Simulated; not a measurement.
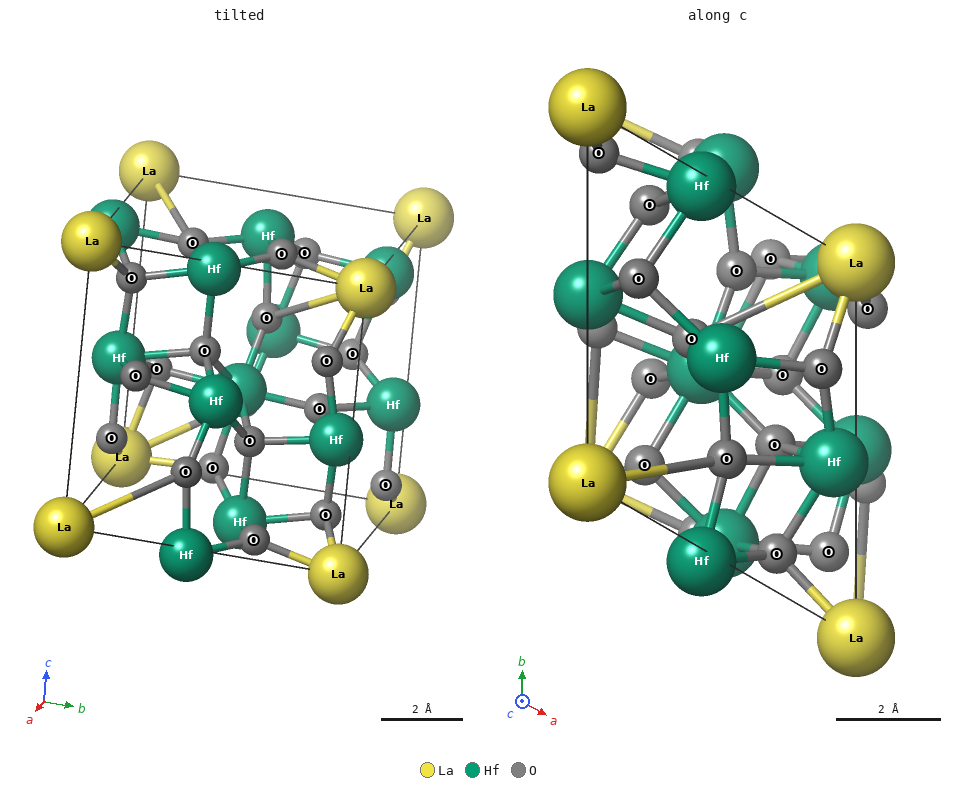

The figure gives a ball-and-stick picture of the atoms, viewed slightly off an axis and along the c axis. The lines enclose the simulation cell; boundary atoms appear with their images. Cell: a = 6.691 Å, b = 7.264 Å, c = 7.264 Å, α = 90.91°, β = 116.23°, γ = 116.23°.

This is LaHf₇O₁₆. Its symmetry is the lowest possible, P1. Atoms per cell: 24 (1 La, 7 Hf, 16 O).

Starting structure: a structure listed in the Materials Project, repeated into a supercell with a point defect put in. The atoms were relaxed in a fixed cell with DFT PBEsol, scalar-relativistic, plane waves, PAW.

The PBEsol relaxation behind this (24 atoms in its input) needed 56 s on 8 threads of AMD EPYC 9B14 (Zen 4), with a peak memory of 2.1 GiB. The host was shared, and the program was a development build.
